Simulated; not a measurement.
## Electronic structure of GaSb in real space

Input

```
crystal:
  lattice:
    - [0.08029875, 3.059, 3.059]
    - [3.13929875, 0.0, 3.13929875]
    - [3.059, 3.059, 0.08029875]
  atoms:
    - { symbol: Ga, position: [0.0, 0.0, 0.0] }
    - { symbol: Sb, position: [0.75, 0.75, 0.75] }
basis:
  ecutwfc: 420
kpoints:
  mp_grid: { grid: [14, 14, 14] }
hamiltonian:
  xc: pbe
scf:
  occupations: { method: gaussian, width: 0.15 }
output:
  forces: true
  stress: true
  eigenvalues: true
  write_density: true
  write_potential: true
  elf: true
  volumetric_format: npy
```

Run with:

```sh
dft run input.yaml --threads 1 --pin off --max-ram 2560MiB --backend cpu --events-out ev --progress --plain --runs-dir out
```

Below, planes, directions and counts refer to the conventional cell (a = 4.21 Å, b = 4.44 Å, c = 6.12 Å, α = 90.00°, β = 90.00°, γ = 90.00°).

Space group Imm2; changed on purpose from its base cell (strain +0.0525 x Voigt [0, 0, 0, 0, 1, 0], atoms carried along); not relaxed (largest force 0.4 eV/Å); computed pressure about 3 GPa in this cell.

Level of theory: DFT PBE, scalar-relativistic, plane waves, PAW.

In a PAW calculation such maps are meaningful between the atoms, not at the nuclei.

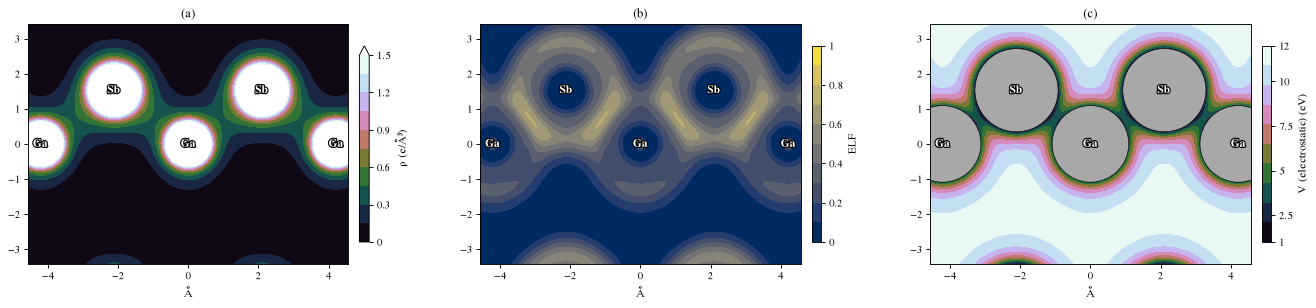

Figure 1. (a) valence pseudo-density; (b) electron localisation function; (c) electrostatic potential energy of an electron on the (010) plane of the conventional cell. Grey discs cover the atomic cores in the potential map.

What do the fields say about this system?

Atoms in the plane: Ga and Sb. Ga–Sb (2.60 Å): ρ at the midpoint is about 0.45 e/Å³; the ELF peaks at about 0.70 between the atoms. Between the atoms the lowest density in this plane is 0.01 e/Å³. The features right at Ga lie inside the PAW spheres, where the map follows smoothed inner orbitals and isn't to be read closely. Outside the cores the potential energy rises away from the atoms and is highest about 2.6 Å from the nearest atoms; its zero is arbitrary.

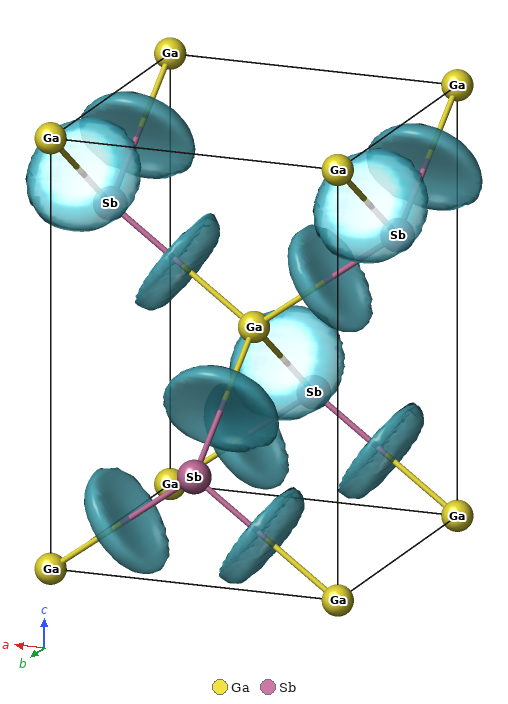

Figure 2. Isosurface of the electron localisation function at 0.6 (cyan), seen at an oblique angle. Only the valence region is drawn (cores and ρ < 0.01 e/Å³ removed). Sticks mark near contacts.

Where are the electrons localised?

At this value the surface marks out eight regions between bonded Ga–Sb atoms (shared pairs), counted in one cell of 4 atoms. Any copies at cell faces, edges or corners count once. Along the contacts the grid gives the following. Ga–Sb (2.70 Å): the ELF peaks at about 0.70 between the atoms.

Timing: the PBE single point behind this (2 atoms in its input) took 16 s on one thread of AMD EPYC 9R45 (Zen 5), with a peak memory of 0.75 GiB. The host was shared, so the time is rough. The program was a development build.
